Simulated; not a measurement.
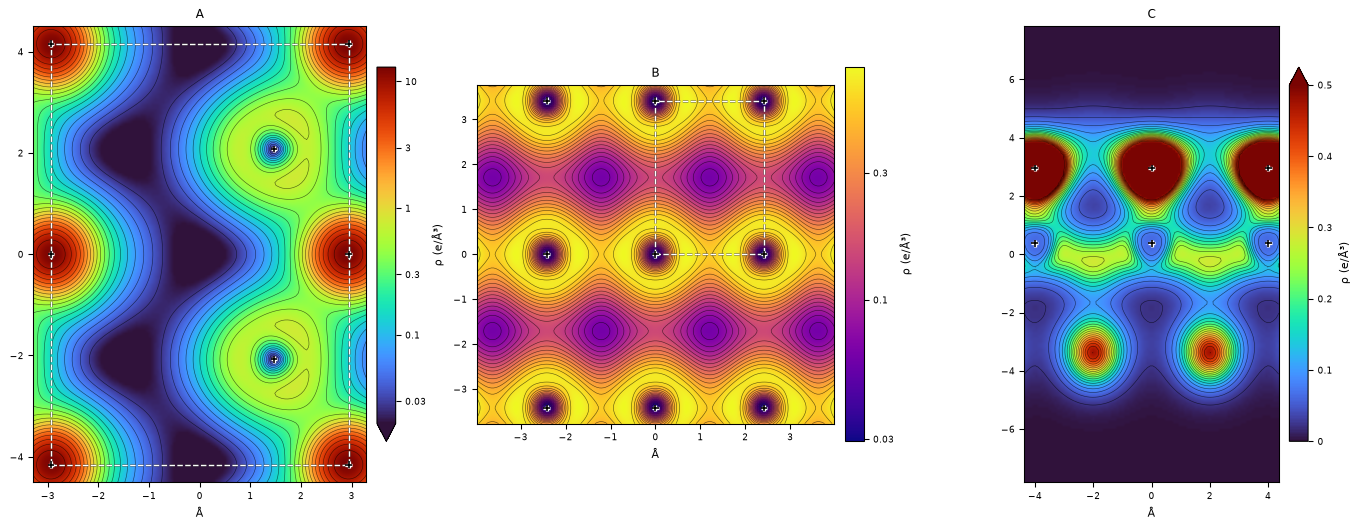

The valence electron density of 3 systems, each on a plane through atoms (crosses mark nuclei in the plane).

Theory: DFT PBEsol, scalar-relativistic, plane waves, PAW.

System 1: P, the (101) plane of the conventional cell. Space group Pm-3m; computed without spin polarisation.

```
P
1.0
     2.41957    0.00000    0.00000
     0.00000    2.41957    0.00000
     0.00000    0.00000    2.41962
P
1
Direct
  0.00000 0.00000 0.00000
```

System 2: InP, the (101) plane of the conventional cell. Space group F-43m.

System 3: AlAs (slab), the (100) plane of the calculation cell, a cut from vacuum to vacuum. Relaxed with some atoms held in place (force components of up to 0.8 eV/Å remain on those).

```
CELL_PARAMETERS angstrom
4.01255 0.00000 0.00000
-2.00627 3.47497 0.00000
0.00000 0.00000 24.37152
ATOMIC_POSITIONS crystal
As 0.00000 0.00000 0.34877
Al 0.33333 0.66667 0.38237
As 0.33333 0.66667 0.48320
Al 0.66667 0.33333 0.51336
As 0.66667 0.33333 0.61913
Al 0.00000 0.00000 0.64672
```

Question: Match each panel to its system.

Answer: Panel A is system 2, InP: the plane holds In and P. In–P (2.55 Å): the density is about 0.45 e/Å³ at the midpoint. Panel B is system 1, P: the plane holds P. P–P (2.42 Å): the density is about 0.54 e/Å³ at the midpoint. Panel C is system 3, AlAs: the plane holds Al and As. Al–As (2.58 Å): ρ at the midpoint is about 0.36 e/Å³.

Wall time of the runs: PBEsol relaxation (6 atoms), 37 s on 2 threads; PBEsol cell relaxation (2 runs), 15 to 63 s each on one thread. They ran on Arm Neoverse N1 or Intel Xeon Platinum 8259CL (Skylake/Cascade Lake). The times give a sense of scale, and aren't a controlled comparison. The hosts were shared, so the times are rough. The program was a development build.
